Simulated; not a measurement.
Consider CuNi.

Input file:

```
crystal:
  lattice:
    - [1.2389857026, 0.7153287289, 4.0715166638]
    - [-1.2389857026, 0.7153287289, 4.0715166638]
    - [0.0, -1.4306574578, 4.0715166638]
  atoms:
    - { symbol: Cu, position: [0.0, 0.0, 0.0], spin: 2.1 }
    - { symbol: Ni, position: [0.5, 0.5, 0.5], spin: 2.5 }
hamiltonian:
  xc: pbe
  pseudopotentials: { kind: paw }
magnetization:
  spin_polarized: true
kpoints:
  mp_grid: { grid: [12, 12, 12] }
scf:
  occupations: { method: fermi_dirac, width: 0.05 }
output:
  forces: true
  stress: true
  eigenvalues: true
  write_density: true
  write_potential: true
  elf: true
  volumetric_format: npy
```

Run with:

```sh
dft run input.yaml --threads 2 --pin off --max-ram 5120MiB --backend cpu --events-out ev --progress --plain --runs-dir out
```

Below, planes, directions and counts refer to the conventional cell (a = 2.48 Å, b = 2.48 Å, c = 12.21 Å, α = 90.00°, β = 90.00°, γ = 120.00°).

Space group R-3m; a structure from a database of computed crystals, not necessarily the ambient phase; computed pressure about 8 GPa in this cell; the program warned that a starting moment wasn't kept; spin-polarised, but the moments vanished.

These are results of Kohn-Sham DFT of a periodic cell, PBE, built-in PAW, not measurements.

**Predict the valence pseudo-density and electron localisation function between the atoms.**

Cu–Cu (2.48 Å): ρ at the midpoint is about 0.3 e/Å³; the ELF is about 0.20 at the midpoint (no localised pair shows between them).
Ni–Ni (2.48 Å): ρ at the midpoint is about 0.34 e/Å³; the ELF is about 0.25 at the midpoint: no localised pair shows between them.

**Does the calculation give a band gap?**

It has no gap at the Fermi level at this level of theory.

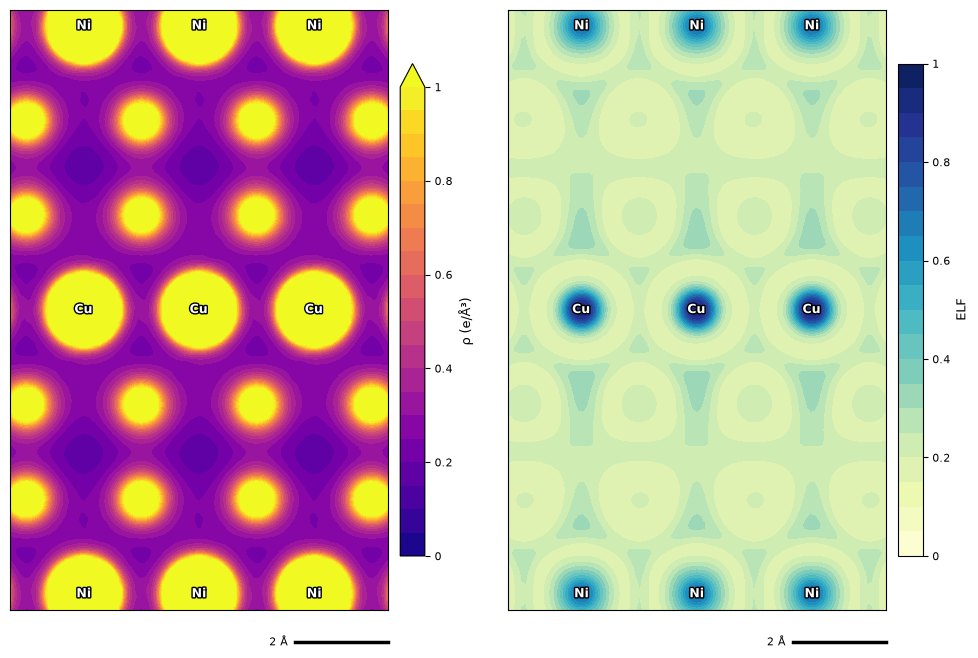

Computed valence pseudo-density and electron localisation function on the (100) plane of the conventional cell, in this order. Atoms just off the plane (Cu, 0.7 Å away and Ni, 0.7 Å away) can leave unmarked features too.

The density is the valence pseudo-density of a PAW calculation; it isn't the true density close to the nuclei.

Cost: the PBE single point behind this (2 atoms in its input) needed 30 s of wall time on 2 threads of Arm Neoverse V2, with a peak memory of 0.9 GiB. The host was shared with other jobs. The program was a development build.
